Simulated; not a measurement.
Ti (slab)

Input file:

```
crystal:
  lattice:
    - [2.9064232872, 0.0, 0.0]
    - [-1.4532116436, 2.5170364009, 0.0]
    - [0.0, 0.0, 24.492338707]
  atoms:
    - { symbol: Ti, position: [0.6666666667, 0.3333333333, 0.3062182052] }
    - { symbol: Ti, position: [0.3333333333, 0.6666666667, 0.4031091026] }
    - { symbol: Ti, position: [0.0, 0.0, 0.5] }
    - { symbol: Ti, position: [0.6666666667, 0.3333333333, 0.5968908974] }
    - { symbol: Ti, position: [0.3333333333, 0.6666666667, 0.6937817948] }
basis:
  ecutwfc: 500
kpoints:
  mp_grid: { grid: [12, 12, 1] }
hamiltonian:
  xc: r2scan
scf:
  occupations: { method: gaussian, width: 0.1 }
output:
  forces: true
  stress: true
  eigenvalues: true
  write_density: true
  write_potential: true
  elf: true
  volumetric_format: npy
efield:
  axis: 3
  dipole_correction: true
  ramp_width: 0.04
```

Command:

```sh
dft run input.yaml --threads 1 --pin off --max-ram 2560MiB --backend cpu --events-out ev --progress --plain --runs-dir out
```

Not relaxed (largest force component 0.5 eV/Å); computed without spin polarisation.

Theory: DFT r2SCAN, scalar-relativistic, plane waves, PAW.

Q: What will maps of the valence pseudo-density and electron localisation function show?

A: Ti–Ti (2.91 Å): ρ is about 0.19 e/Å³ halfway; the ELF is about 0.25 at the midpoint: no localised pair shows between them.

Q: Metal or insulator at this level of theory?

A: It has no gap at the Fermi level at this level of theory.

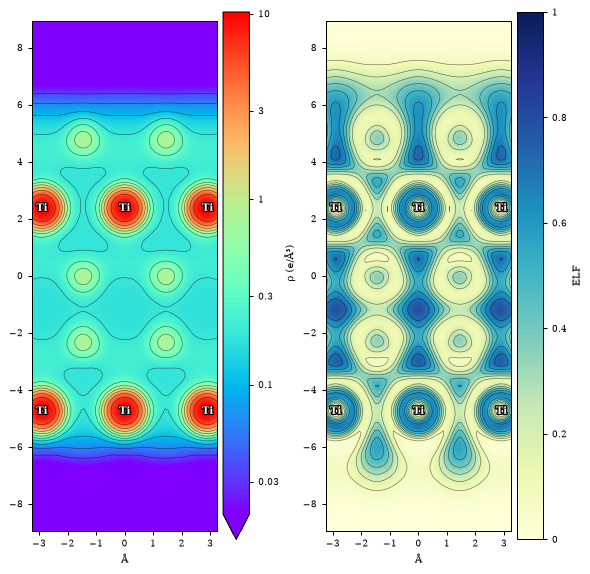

Computed valence pseudo-density and electron localisation function on the (010) plane of the calculation cell, a cut from vacuum to vacuum, in this order. Atoms just off the plane (Ti, 0.8 Å away) can leave unmarked features too.

Core electrons are frozen (PAW), and the valence fields are smoothed inside the atomic spheres.

Cost: a run of the r2SCAN single point behind this (5 atoms in its input) needed 15 s (wall time) on one thread of Intel Xeon 6975P-C (Granite Rapids), with a peak memory of 0.86 GiB. The host was shared with other jobs. The program was a development build.
